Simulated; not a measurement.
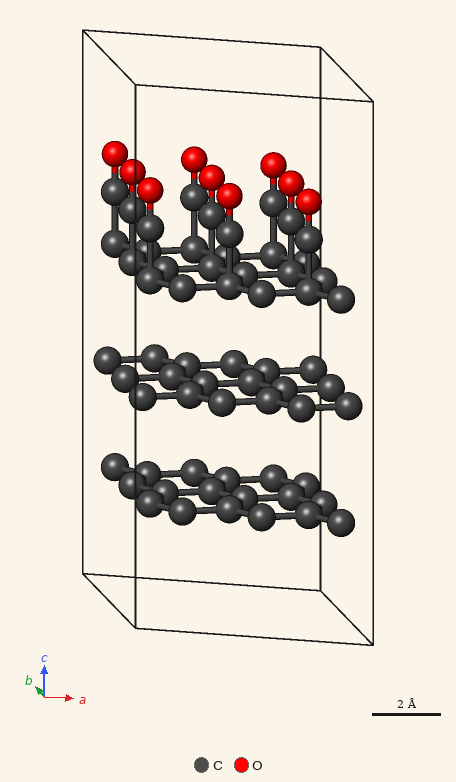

**Figure 1.** The input geometry (ball-and-stick view of the 3 × 3 repeat of the cell, with the vacuum cut short, seen slightly off an axis). Near neighbours in the crystal (not all of them lie inside the picture): C has 3 C at 1.42 Å; C has 4 C at 1.42 to 1.58 Å; C has 1 C at 1.58 Å and 1 O at 1.15 Å; O has 1 C at 1.15 Å.

Geometry relaxation, with input and output: C7O (part 1 of 3)

The run: geometry relaxation of C7O (slab, 8 atoms in the cell). Method and program: DFT PBE+D3(BJ), scalar-relativistic, plane waves, PAW, no spin polarisation.

The structure derives from an entry of the Crystallography Open Database. The input holds or restrains some coordinates. It belongs to a series of runs on one base structure; here: CO put at a top C site.

**What the program printed**
```
Engine: dft, x86_64-unknown-linux-gnu
Pseudopotentials: kind: paw
Pseudopotential: C, paw, valence charge 4, recommended cutoff 420 eV (normal), C.paw
Pseudopotential: O, paw, valence charge 6, recommended cutoff 420 eV (normal), O.paw
Functional definition: PBE
  parameter kappa = 0.804
  parameter beta = 0.06672455060314922
  exchange = pbe_x(kappa = kappa, mu = beta*pi^2/3)
  correlation = pbe_c(beta = beta)
Crystal: 8 atoms, lattice volume = 141.730 Å³
Basis set: ecut = 420 eV, 2689 PW (Γ), exchange–correlation on 36×36×384 points (8 copies of the dense FFT grid, shifted against one another)
Bands: 25, of which v1, the nominal top of the filled ones, is band 17 counted from 1 (16 counted from 0)
Symmetry: 2 space group operations
Space group: Cm (ITA 8), of the structure as read, at distance tolerance 5.2e-5 Å
k-points: 43 of 144 (time reversal used)
Non-local potential: C, projectors of the file, l = 0: 2, l = 1: 2, l = 2: 1
Non-local potential: O, projectors of the file, l = 0: 2, l = 1: 2, l = 2: 1
PAW form: soft (Blöchl's): semilocal exchange-correlation on the pseudo side does not see the compensation charge
PAW one-centre angular grid: C, 110 points (default); XC on 64 Gauss nodes
PAW one-centre angular grid: O, 110 points (default); XC on 64 Gauss nodes
Initial density: superposition of atomic densities (neutral atoms: chi_scale 0, normalization atom), corrected by the library's trained network
Initial wavefunctions: pseudopotential atomic-orbital guess
Functional: x = pbe(κ = 0.804, μ = 0.2195149727645171), c = pbe(β = 0.06672455060314922)
SCF iter   1: F=—  HF=-2319.264684 eV  |F-HF|=—  |Δ(HF+E_count)|=         —  Δρ=1.43e-2  dr2=7.81e-1  ethr=1.77e-3  p=-0.084 e·Å  D=-1.07e-1 V/Å  ΔV_dip=2.89 eV  dr2_dipole=1.62e-1  V_vac-E_F(+/−)=7.23/4.34 eV  ⟨swp⟩=8.5  Hψ=6601  notcnv=0  defer=28
efield: sawtooth ramp at fractional position 0.9722 (placed from the atoms, in the widest stretch of the axis that holds none; the zero of the levels goes with the place), width 0.0400; the density the first Hamiltonian is built on has a dipole p = -0.084 e·Å; the dipole correction subtracts the counter field D = -1.07e-1 V/Å, which shifts the + side's vacuum level by +2.89 eV against the − side's; the planar-averaged density in the ramp window peaks in size at 2.3e-5 e/Å³
preconditioner: auto → LDOS  [insulator: Δε(μ)=0.208 eV  Ē_g=15.334 eV  σ=0.050 eV  W_gap=0.78  n_scr=18 (ndim 8)  ℏωp=18.2 eV  f_vac=0.533  D(μ)=1.30/eV (n_scr^D=10)  ε∞_Penn≈2.4  β→1.0]
SCF iter   2: F=—  HF=-2319.216484 eV  |F-HF|=—  |Δ(HF+E_count)|=   4.82e-2  Δρ=1.07e-2  dr2=3.75e-1  ethr=1.77e-3  p=-0.022 e·Å  D=-2.86e-2 V/Å  ΔV_dip=0.77 eV  dr2_dipole=8.60e-2  V_vac-E_F(+/−)=5.09/4.32 eV  ⟨swp⟩=3.1  Hψ=2212  notcnv=0  defer=84
SCF iter   3: F=—  HF=-2319.177501 eV  |F-HF|=—  |Δ(HF+E_count)|=   3.90e-2  Δρ=3.39e-3  dr2=3.31e-2  ethr=1.10e-3  p=-0.049 e·Å  D=-6.20e-2 V/Å  ΔV_dip=1.67 eV  dr2_dipole=5.32e-4  V_vac-E_F(+/−)=5.94/4.27 eV  ⟨swp⟩=2.4  Hψ=2031  notcnv=0  defer=87
SCF iter   4: F=—  HF=-2319.174639 eV  |F-HF|=—  |Δ(HF+E_count)|=   2.86e-3  Δρ=9.71e-4  dr2=1.64e-3  ethr=9.73e-5  p=-0.044 e·Å  D=-5.68e-2 V/Å  ΔV_dip=1.53 eV  dr2_dipole=1.85e-4  V_vac-E_F(+/−)=5.77/4.24 eV  ⟨swp⟩=2.2  Hψ=1580  notcnv=0  defer=103
SCF iter   5: F=—  HF=-2319.174555 eV  |F-HF|=—  |Δ(HF+E_count)|=   8.46e-5  Δρ=2.42e-4  dr2=1.22e-4  ethr=4.82e-6  p=-0.045 e·Å  D=-5.70e-2 V/Å  ΔV_dip=1.54 eV  dr2_dipole=1.57e-5  V_vac-E_F(+/−)=5.76/4.23 eV  ⟨swp⟩=2.0  Hψ=1582  notcnv=0  defer=103
SCF iter   6: F=—  HF=-2319.174558 eV  |F-HF|=—  |Δ(HF+E_count)|=   3.72e-6  Δρ=8.61e-5  dr2=4.03e-5  ethr=3.57e-7  p=-0.045 e·Å  D=-5.73e-2 V/Å  ΔV_dip=1.54 eV  dr2_dipole=1.75e-5  V_vac-E_F(+/−)=5.77/4.23 eV  ⟨swp⟩=2.0  Hψ=1502  notcnv=0  defer=103
SCF iter   7: F=-2319.174553 eV  HF=-2319.174561 eV  |F-HF|=8.04e-6  |Δ(HF+E_count)|=   2.38e-6  Δρ=3.75e-5  dr2=8.32e-6  ethr=6.62e-8  p=-0.045 e·Å  D=-5.73e-2 V/Å  ΔV_dip=1.54 eV  dr2_dipole=1.14e-6  V_vac-E_F(+/−)=5.77/4.23 eV  ⟨swp⟩=21.9  Hψ=11022  notcnv=0
SCF 1 converged in 7 iterations: F = -2319.174553 eV  dr2 = 8.32e-6
  greatest PAW one-centre occupation: 0.897 electrons in one spin orbital (limit 2), on the O atom at site 7 (counted from 0), in its partial waves of l = 0
relax step   1: F+E_penalty+E_count = -2319.17455259 eV  Δ(F+E_penalty+E_count) = +0.000e0 eV  max|allowed force component| = 5.085e0 eV/Å  Δτ_max = 0.0000 Å  (7 SCF iters, dr2 threshold 2.25e-5 eV, accepted)
Initial density: handed on by an earlier stage of this run
Initial wavefunctions: those handed on with the density
iter 1 solved again at ethr=1.53e-3 eV; its pass at ethr=3.10e-3 eV (dr2=5.21e-1 eV) is discarded
SCF iter   1: F=—  HF=-2320.021912 eV  |F-HF|=—  |Δ(HF+E_count)|=         —  Δρ=2.26e-2  dr2=5.38e-1  ethr=1.53e-3  p=-0.045 e·Å  D=-5.73e-2 V/Å  ΔV_dip=1.54 eV  dr2_dipole=2.99e-2  V_vac-E_F(+/−)=5.89/4.34 eV  ⟨swp⟩=1.0  Hψ=5360  notcnv=0  defer=67
efield: sawtooth ramp at fractional position 0.9722 (handed on by an earlier solve), width 0.0400; the density the first Hamiltonian is built on has a dipole p = -0.045 e·Å; the dipole correction subtracts the counter field D = -5.73e-2 V/Å, which shifts the + side's vacuum level by +1.54 eV against the − side's; the planar-averaged density in the ramp window peaks in size at 2.1e-6 e/Å³
preconditioner: auto → Resta (q_TF=auto, 2.151 Å⁻¹)  ε∞=2.4  [insulator: Δε(μ)=0.263 eV  Ē_g=15.235 eV  σ=0.050 eV  W_gap=1.00  n_scr=18 (ndim 8)  ℏωp=18.2 eV  f_vac=0.527  D(μ)=0.00/eV (n_scr^D=0)  ε∞_Penn≈2.4  vacuum switching on, ρ_ref=1.7e-2 e/Å³]
SCF iter   2: F=—  HF=-2320.011620 eV  |F-HF|=—  |Δ(HF+E_count)|=   1.03e-2  Δρ=1.40e-2  dr2=1.37e0  ethr=1.53e-3  p=-0.000 e·Å  D=-1.81e-4 V/Å  ΔV_dip=0.00 eV  dr2_dipole=4.46e-1  V_vac-E_F(+/−)=5.13/5.13 eV  ⟨swp⟩=2.9  Hψ=2192  notcnv=0  defer=84  recentre
preconditioner: auto → LDOS  [insulator: Δε(μ)=0.224 eV  Ē_g=15.113 eV  σ=0.050 eV  W_gap=0.80  n_scr=18 (ndim 8)  ℏωp=18.2 eV  f_vac=0.527  D(μ)=1.19/eV (n_scr^D=10)  ε∞_Penn≈2.4  β→1.0]
SCF iter   3: F=—  HF=-2319.931313 eV  |F-HF|=—  |Δ(HF+E_count)|=   8.03e-2  Δρ=1.32e-2  dr2=1.58e-1  ethr=1.53e-3  p=-0.050 e·Å  D=-6.32e-2 V/Å  ΔV_dip=1.70 eV  dr2_dipole=1.57e-2  V_vac-E_F(+/−)=5.94/4.24 eV  ⟨swp⟩=2.4  Hψ=1658  notcnv=0  defer=111
SCF iter   4: F=—  HF=-2319.908600 eV  |F-HF|=—  |Δ(HF+E_count)|=   2.27e-2  Δρ=2.15e-3  dr2=2.96e-2  ethr=4.64e-4  p=-0.040 e·Å  D=-5.07e-2 V/Å  ΔV_dip=1.37 eV  dr2_dipole=1.95e-4  V_vac-E_F(+/−)=5.92/4.55 eV  ⟨swp⟩=2.4  Hψ=2119  notcnv=0  defer=122
SCF iter   5: F=—  HF=-2319.903445 eV  |F-HF|=—  |Δ(HF+E_count)|=   5.15e-3  Δρ=9.84e-4  dr2=3.66e-3  ethr=8.71e-5  p=-0.047 e·Å  D=-6.02e-2 V/Å  ΔV_dip=1.62 eV  dr2_dipole=5.93e-4  V_vac-E_F(+/−)=5.86/4.24 eV  ⟨swp⟩=2.0  Hψ=1510  notcnv=0  defer=122
SCF iter   6: F=—  HF=-2319.903187 eV  |F-HF|=—  |Δ(HF+E_count)|=   2.58e-4  Δρ=4.23e-4  dr2=1.21e-3  ethr=1.08e-5  p=-0.046 e·Å  D=-5.82e-2 V/Å  ΔV_dip=1.57 eV  dr2_dipole=5.16e-4  V_vac-E_F(+/−)=5.86/4.29 eV  ⟨swp⟩=1.8  Hψ=1139  notcnv=0  defer=122
SCF iter   7: F=—  HF=-2319.903081 eV  |F-HF|=—  |Δ(HF+E_count)|=   1.05e-4  Δρ=1.52e-4  dr2=2.04e-4  ethr=3.56e-6  p=-0.043 e·Å  D=-5.53e-2 V/Å  ΔV_dip=1.49 eV  dr2_dipole=5.01e-5  V_vac-E_F(+/−)=5.80/4.31 eV  ⟨swp⟩=1.5  Hψ=1045  notcnv=0  defer=120
SCF iter   8: F=-2319.902965 eV  HF=-2319.903047 eV  |F-HF|=8.19e-5  |Δ(HF+E_count)|=   3.48e-5  Δρ=6.59e-5  dr2=5.66e-5  ethr=2.94e-7  p=-0.043 e·Å  D=-5.46e-2 V/Å  ΔV_dip=1.47 eV  dr2_dipole=2.89e-5  V_vac-E_F(+/−)=5.78/4.31 eV  ⟨swp⟩=20.9  Hψ=11739  notcnv=0
SCF 2 converged in 8 iterations: F = -2319.902965 eV  dr2 = 5.66e-5
  greatest PAW one-centre occupation: 0.895 electrons in one spin orbital (limit 2), on the O atom at site 7 (counted from 0), in its partial waves of l = 0
relax step   2: F+E_penalty+E_count = -2319.90296470 eV  Δ(F+E_penalty+E_count) = -7.284e-1 eV  max|allowed force component| = 3.027e0 eV/Å  Δτ_max = 0.1277 Å  (8 SCF iters, dr2 threshold 1.00e-4 eV, accepted)
[... from here on the SCF iterations and repeated set-up lines of each step are left out, up to the last step ...]
SCF 3 converged in 9 iterations: F = -2320.339174 eV  dr2 = 2.32e-5
relax step   3: F+E_penalty+E_count = -2320.33917426 eV  Δ(F+E_penalty+E_count) = -4.362e-1 eV  max|allowed force component| = 4.475e0 eV/Å  Δτ_max = 0.1845 Å  (9 SCF iters, dr2 threshold 1.00e-4 eV, accepted)
SCF 4 converged in 7 iterations: F = -2320.854453 eV  dr2 = 7.63e-6
relax step   4: F+E_penalty+E_count = -2320.85445253 eV  Δ(F+E_penalty+E_count) = -5.153e-1 eV  max|allowed force component| = 4.623e0 eV/Å  Δτ_max = 0.1975 Å  (7 SCF iters, dr2 threshold 1.00e-4 eV, accepted)
SCF 5 converged in 10 iterations: F = -2321.199805 eV  dr2 = 4.54e-5
relax step   5: F+E_penalty+E_count = -2321.19980541 eV  Δ(F+E_penalty+E_count) = -3.454e-1 eV  max|allowed force component| = 6.896e0 eV/Å  Δτ_max = 0.1951 Å  (10 SCF iters, dr2 threshold 1.00e-4 eV, accepted)
SCF 6 converged in 9 iterations: F = -2321.623080 eV  dr2 = 1.35e-5
relax step   6: F+E_penalty+E_count = -2321.62307960 eV  Δ(F+E_penalty+E_count) = -4.233e-1 eV  max|allowed force component| = 8.819e-1 eV/Å  Δτ_max = 0.1961 Å  (9 SCF iters, dr2 threshold 1.00e-4 eV, accepted)
SCF 7 converged in 6 iterations: F = -2321.788814 eV  dr2 = 1.65e-5
relax step   7: F+E_penalty+E_count = -2321.78881424 eV  Δ(F+E_penalty+E_count) = -1.657e-1 eV  max|allowed force component| = 2.834e-1 eV/Å  Δτ_max = 0.2000 Å  (6 SCF iters, dr2 threshold 4.86e-5 eV, accepted)
SCF 8 converged in 9 iterations: F = -2321.868892 eV  dr2 = 3.12e-8
relax step   8: F+E_penalty+E_count = -2321.86889181 eV  Δ(F+E_penalty+E_count) = -8.008e-2 eV  max|allowed force component| = 1.514e-1 eV/Å  Δτ_max = 0.2000 Å  (9 SCF iters, dr2 threshold 5.02e-6 eV, accepted)
SCF 9 converged in 10 iterations: F = -2321.905649 eV  dr2 = 2.84e-9
relax step   9: F+E_penalty+E_count = -2321.90564900 eV  Δ(F+E_penalty+E_count) = -3.676e-2 eV  max|allowed force component| = 9.595e-2 eV/Å  Δτ_max = 0.2000 Å  (10 SCF iters, dr2 threshold 2.37e-6 eV, accepted)
SCF 10 converged in 10 iterations: F = -2321.924895 eV  dr2 = 2.52e-9
relax step  10: F+E_penalty+E_count = -2321.92489528 eV  Δ(F+E_penalty+E_count) = -1.925e-2 eV  max|allowed force component| = 3.395e-2 eV/Å  Δτ_max = 0.2000 Å  (10 SCF iters, dr2 threshold 2.63e-6 eV, accepted)
SCF 11 converged in 11 iterations: F = -2321.935816 eV  dr2 = 4.03e-10
relax step  11: F+E_penalty+E_count = -2321.93581596 eV  Δ(F+E_penalty+E_count) = -1.092e-2 eV  max|allowed force component| = 8.941e-2 eV/Å  Δτ_max = 0.1949 Å  (11 SCF iters, accepted)
SCF 12 converged in 8 iterations: F = -2321.941637 eV  dr2 = 4.50e-7
relax step  12: F+E_penalty+E_count = -2321.94163749 eV  Δ(F+E_penalty+E_count) = -5.822e-3 eV  max|allowed force component| = 7.235e-2 eV/Å  Δτ_max = 0.1945 Å  (8 SCF iters, dr2 threshold 1.00e-6 eV, accepted)
SCF 13 converged in 10 iterations: F = -2321.938364 eV  dr2 = 2.58e-8
relax step  13: F+E_penalty+E_count = -2321.93836437 eV  Δ(F+E_penalty+E_count) = +3.273e-3 eV  max|allowed force component| = 8.857e-2 eV/Å  Δτ_max = 0.1953 Å  (10 SCF iters, dr2 threshold 3.43e-6 eV, rejected (line search))
SCF 14 converged in 12 iterations: F = -2321.943291 eV  dr2 = 6.78e-10
relax step  14: F+E_penalty+E_count = -2321.94329094 eV  Δ(F+E_penalty+E_count) = -1.653e-3 eV  max|allowed force component| = 7.110e-2 eV/Å  Δτ_max = 0.0958 Å  (12 SCF iters, accepted)
SCF 15 converged in 8 iterations: F = -2321.943663 eV  dr2 = 2.83e-9
relax step  15: F+E_penalty+E_count = -2321.94366343 eV  Δ(F+E_penalty+E_count) = -3.725e-4 eV  max|allowed force component| = 4.587e-2 eV/Å  Δτ_max = 0.0522 Å  (8 SCF iters, dr2 threshold 3.31e-6 eV, accepted)
SCF 16 converged in 9 iterations: F = -2321.943846 eV  dr2 = 3.47e-11
relax step  16: F+E_penalty+E_count = -2321.94384596 eV  Δ(F+E_penalty+E_count) = -1.825e-4 eV  max|allowed force component| = 8.351e-3 eV/Å  Δτ_max = 0.0349 Å  (9 SCF iters, accepted)
```

Timing: the PBE+D3(BJ) relaxation behind this (8 atoms in its input) needed 5 min (wall time) on one thread of Intel Xeon Platinum 8488C (Sapphire Rapids), with a peak memory of 0.46 GiB. Command: `dft run input.yaml --threads 1 --pin off --max-ram 2560MiB --backend cpu --events-out ev --progress --plain --runs-dir out`. The host was shared with other jobs. The program was a development build.
